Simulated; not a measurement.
## Two runs on Bi

System: Bi (Im-3m, 1 atom in the cell).
Method of run 1: DFT, PBE, paw_fr, spin-orbit coupling.

The structure derives from a Materials Project entry. Text and figures count atoms from 1; the logs count them from 0 in places.

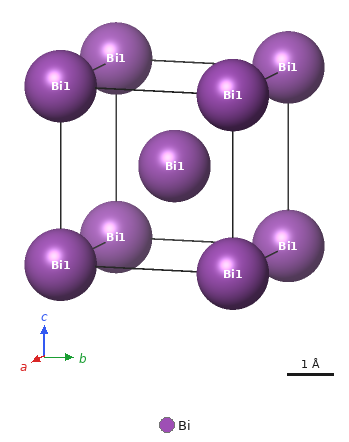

Figure 1. The structure (spheres-only view of the cell 2 times as large as that of the calculation, set on its symmetry axes, seen slightly off an axis; atoms are numbered from 1 in the order of the input).

### The input, run 1
```yaml
crystal:
  lattice:
    - [-1.9814305318, 1.9814305318, 1.9814305318]
    - [1.9814305318, -1.9814305318, 1.9814305318]
    - [1.9814305318, 1.9814305318, -1.9814305318]
  atoms:
    - { symbol: Bi, position: [0.0, 0.0, 0.0] }
kpoints:
  mp_grid: { grid: [13, 13, 13] }
  band_path:
    path:
      - [0.0, 0.0, 0.0]
      - [0.5, -0.5, 0.5]
      - [0.0, 0.0, 0.5]
      - [0.0, 0.0, 0.0]
      - [0.25, 0.25, 0.25]
      - [0.5, -0.5, 0.5]
      - [0.25, 0.25, 0.25]
      - [0.0, 0.0, 0.5]
    npoints: 5
scf:
  occupations: { method: fermi_dirac, width: 0.05 }
hamiltonian:
  xc: pbe
  pseudopotentials: { kind: paw_fr }
output:
  forces: true
  stress: true
  eigenvalues: true
  efg: { contact_densities: true }
  write_density: true
  write_potential: true
  elf: true
  volumetric_format: npy
magnetization:
  noncollinear: true
  spin_orbit: true
accuracy: medium
```

Launched with:
```bash
dft run input.yaml --threads 1 --pin off --max-ram 2048MiB --backend cpu --events-out ev --progress --plain --runs-dir out
```

Hardware: 1 thread of an Arm (aarch64) CPU, shared host.

### Output, shortened to warnings, some set-up lines, iterations and results (run 1)
```
Basis set: ecut = 420 eV, 603 PW (Γ), exchange–correlation on 48×48×48 points (8 copies of the dense FFT grid, shifted against one another)
Symmetry: 48 space group operations + 48 with time reversal
k-points: 84 of 2197
Initial density: superposition of atomic densities (chi_scale 0.1, normalization cell)
[...]
SCF iter   1: F=—  HF=-12438.288686 eV  |F-HF|=—  |Δ(HF+E_count)|=         —  Δρ=4.24e-3  dr2=5.42e-3  dr2_m=0.00e0 (ungated)  ethr=3.10e-3  |M|=0.00e0 ∫|m|=0.00e0 μB  …
SCF iter   2: F=—  HF=-12438.289270 eV  |F-HF|=—  |Δ(HF+E_count)|=   5.84e-4  Δρ=3.62e-3  dr2=4.50e-3  dr2_m=0.00e0 (ungated)  ethr=3.61e-5  |M|=0.00e0 ∫|m|=0.00e0 μB  …
SCF iter   3: F=—  HF=-12438.290109 eV  |F-HF|=—  |Δ(HF+E_count)|=   8.39e-4  Δρ=1.72e-3  dr2=5.55e-4  dr2_m=0.00e0 (ungated)  ethr=3.00e-5  |M|=0.00e0 ∫|m|=0.00e0 μB  …
SCF iter   4: F=—  HF=-12438.290161 eV  |F-HF|=—  |Δ(HF+E_count)|=   5.15e-5  Δρ=1.14e-3  dr2=3.24e-4  dr2_m=0.00e0 (ungated)  ethr=3.70e-6  |M|=0.00e0 ∫|m|=0.00e0 μB  …
SCF iter   5: F=—  HF=-12438.289953 eV  |F-HF|=—  |Δ(HF+E_count)|=   2.08e-4  Δρ=8.59e-5  dr2=1.50e-6  dr2_m=0.00e0 (ungated)  ethr=2.16e-6  |M|=0.00e0 ∫|m|=0.00e0 μB  …
SCF iter   6: F=—  HF=-12438.289952 eV  |F-HF|=—  |Δ(HF+E_count)|=   3.15e-7  Δρ=1.57e-5  dr2=4.05e-8  dr2_m=0.00e0 (ungated)  ethr=6.67e-10  |M|=0.00e0 ∫|m|=0.00e0 μB  …
SCF iter   7: F=-12438.289953 eV  HF=-12438.289953 eV  |F-HF|=2.73e-9  |Δ(HF+E_count)|=   2.66e-8  Δρ=4.19e-6  dr2=6.63e-9  dr2_m=0.00e0 (ungated)  ethr=2.70e-10  |M|=0.00e0 …
SCF 1 converged in 7 iterations: F = -12438.289953 eV  dr2 = 6.63e-9
NSCF: frozen V_eff on 36 k-points
SCF converged after 7 iterations
Magnetization: |M| = 0.0000 μB,  M = (+0.0000, +0.0000, +0.0000) μB
Absolute magnetization: 0.0000 μB (∫|m|)
  site 0: m = (+0.0000, +0.0000, +0.0000) μB, |m| = 0.0000 μB  (R = 1.42 Å)
Free energy (F): -12438.289953 eV
Harris-Foulkes:  -12438.289953 eV  (|F-HF|=2.73e-9)
Internal energy: -12438.282137 eV  (E = F + TS)
E sigma→0 (E₀):  -12438.286045 eV
Entropy (-TS):   -0.007815 eV (-7.815 meV/atom)
Fermi energy:    11.645664 eV
--- Per-component energies (eV) ---
  E_band       = -79.940975
  E_kinetic    = 303.964701
  E_local      = -1402.801512  (includes V_loc(G=0)·N_el)
  E_nonlocal   = 560.908751
  E_hartree    = 445.161318
  E_xc         = -151.979031
  E_vxc        = -144.897619  (∫ρ·V_xc dr)
  E_paw        = -10705.870145  (= ΣΔE_a)
  E_vpaw       = -287.434335  (= ΣTr[D̂ρ^β])
  E_aug_tail   = -0.000377  (compensation charges beyond the density's cutoff)
  E_ewald      = -1487.665842
  E_smearing   = -0.007815  (= −TS)
  E_closure    = 0.000000  (closes the sum)
  Σ components = -12438.289953   (vs F -12438.289953, Δ=0.00e0)
--- Forces (eV/Å), atoms counted from 1 ---
  atom   1  Bi    -0.00000000     0.00000000     0.00000000
  max |Σ_I F_I| component: 1.89e-29 eV/Å
--- Stress (GPa, compression-positive) ---
        2.171722      -0.000000      -0.000000
        0.000000       2.171722       0.000000
       -0.000000      -0.000000       2.171722
  P = ⅓ Tr σ = 2.1717 GPa (21.717 kbar)
--- PAW observables at the nuclei: V_zz in 10²¹ V/m², potentials from the cell's mean, atoms counted from 1 ---
  atom   1  Bi V_zz =    -0.000000   η = 0.0000   by run symmetry: forbidden
            electrostatic potential = -17946.929508 V   contact ρ = 18138110.799861 e/Å³
```

For run 2 the input was changed thus:
```diff
-  occupations: { method: fermi_dirac, width: 0.05 }
+  occupations: { method: fermi_dirac, width: 0.15 }
+  algorithm: density_mixing
-accuracy: medium
```

What does this change do to the results?

The energy of run 2 (smearing taken to zero) is 3.0 meV per atom lower, the joint effect of these numerical settings. The pressure goes from 2.17 to 2.33 GPa. The number of SCF iterations is the same.

### Output, shortened to warnings, some set-up lines, iterations and results (run 2)
```
Basis set: ecut = 420 eV, 603 PW (Γ), exchange–correlation on 48×48×48 points (8 copies of the dense FFT grid, shifted against one another)
Symmetry: 48 space group operations + 48 with time reversal
k-points: 84 of 2197
Initial density: superposition of atomic densities (chi_scale 0.1, normalization cell)
[...]
SCF iter   1: F=—  HF=-12438.314465 eV  |F-HF|=—  |Δ(HF+E_count)|=         —  Δρ=4.25e-3  dr2=5.41e-3  dr2_m=0.00e0 (ungated)  ethr=3.10e-3  |M|=0.00e0 ∫|m|=0.00e0 μB  …
SCF iter   2: F=—  HF=-12438.315042 eV  |F-HF|=—  |Δ(HF+E_count)|=   5.77e-4  Δρ=3.61e-3  dr2=4.40e-3  dr2_m=0.00e0 (ungated)  ethr=3.60e-5  |M|=0.00e0 ∫|m|=0.00e0 μB  …
SCF iter   3: F=—  HF=-12438.315933 eV  |F-HF|=—  |Δ(HF+E_count)|=   8.91e-4  Δρ=1.69e-3  dr2=5.44e-4  dr2_m=0.00e0 (ungated)  ethr=2.93e-5  |M|=0.00e0 ∫|m|=0.00e0 μB  …
SCF iter   4: F=—  HF=-12438.315966 eV  |F-HF|=—  |Δ(HF+E_count)|=   3.29e-5  Δρ=1.12e-3  dr2=3.06e-4  dr2_m=0.00e0 (ungated)  ethr=3.63e-6  |M|=0.00e0 ∫|m|=0.00e0 μB  …
SCF iter   5: F=—  HF=-12438.315776 eV  |F-HF|=—  |Δ(HF+E_count)|=   1.90e-4  Δρ=8.72e-5  dr2=1.64e-6  dr2_m=0.00e0 (ungated)  ethr=2.04e-6  |M|=0.00e0 ∫|m|=0.00e0 μB  …
SCF iter   6: F=—  HF=-12438.315783 eV  |F-HF|=—  |Δ(HF+E_count)|=   7.50e-6  Δρ=1.77e-5  dr2=5.63e-8  dr2_m=0.00e0 (ungated)  ethr=6.67e-10  |M|=0.00e0 ∫|m|=0.00e0 μB  …
SCF iter   7: F=-12438.315783 eV  HF=-12438.315783 eV  |F-HF|=5.60e-10  |Δ(HF+E_count)|=   1.61e-8  Δρ=3.51e-6  dr2=4.30e-9  dr2_m=0.00e0 (ungated)  ethr=3.76e-10  |M|=0.00e0 …
SCF 1 converged in 7 iterations: F = -12438.315783 eV  dr2 = 4.30e-9
NSCF: frozen V_eff on 36 k-points
SCF converged after 7 iterations
Magnetization: |M| = 0.0000 μB,  M = (+0.0000, +0.0000, +0.0000) μB
Absolute magnetization: 0.0000 μB (∫|m|)
  site 0: m = (+0.0000, +0.0000, +0.0000) μB, |m| = 0.0000 μB  (R = 1.42 Å)
Free energy (F): -12438.315783 eV
Harris-Foulkes:  -12438.315783 eV  (|F-HF|=5.60e-10)
Internal energy: -12438.262321 eV  (E = F + TS)
E sigma→0 (E₀):  -12438.289052 eV
Entropy (-TS):   -0.053462 eV (-53.462 meV/atom)
Fermi energy:    11.604109 eV
--- Per-component energies (eV) ---
  E_band       = -79.883198
  E_kinetic    = 304.005236
  E_local      = -1402.841248  (includes V_loc(G=0)·N_el)
  E_nonlocal   = 560.894326
  E_hartree    = 445.193767
  E_xc         = -151.990883
  E_vxc        = -144.912345  (∫ρ·V_xc dr)
  E_paw        = -10705.857299  (= ΣΔE_a)
  E_vpaw       = -287.413853  (= ΣTr[D̂ρ^β])
  E_aug_tail   = -0.000377  (compensation charges beyond the density's cutoff)
  E_ewald      = -1487.665842
  E_smearing   = -0.053462  (= −TS)
  E_closure    = -0.000000  (closes the sum)
  Σ components = -12438.315783   (vs F -12438.315783, Δ=0.00e0)
--- Forces (eV/Å), atoms counted from 1 ---
  atom   1  Bi    -0.00000000     0.00000000     0.00000000
  max |Σ_I F_I| component: 1.37e-29 eV/Å
--- Stress (GPa, compression-positive) ---
        2.325308      -0.000000       0.000000
       -0.000000       2.325308       0.000000
        0.000000       0.000000       2.325308
  P = ⅓ Tr σ = 2.3253 GPa (23.253 kbar)
--- PAW observables at the nuclei: V_zz in 10²¹ V/m², potentials from the cell's mean, atoms counted from 1 ---
  atom   1  Bi V_zz =    -0.000000   η = 0.0000   by run symmetry: forbidden
            electrostatic potential = -17946.933589 V   contact ρ = 18138111.390537 e/Å³
```

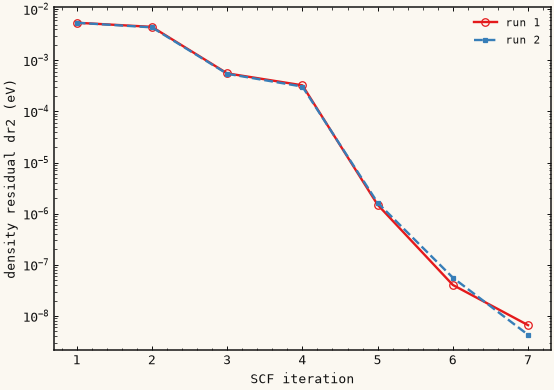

Figure 2. Convergence of the two runs: density residual dr2 against the SCF iteration. Run 1 takes 7 iterations in all, and run 2 takes 7.

### The two runs side by side

| quantity | run 1 | run 2 |
| --- | --- | --- |
| outcome | converged | converged |
| free energy per atom (eV) | −12438.2900 | −12438.3158 |
| energy per atom, smearing taken to zero (eV) | −12438.2860 | −12438.2891 |
| net moment of the cell (μB) | 0.00 | 0.00 |
| absolute moment of the cell (μB) | 0.00 | 0.00 |
| pressure (GPa) | 2.17 | 2.33 |
| largest force (eV/Å) | 0.000 | 0.000 |
| SCF iterations | 7 | 7 |
| irreducible k-points | 84 | 84 |
| plane waves at Γ | 603 | 603 |
| wall time (shared host) | 21 s | 20 s |
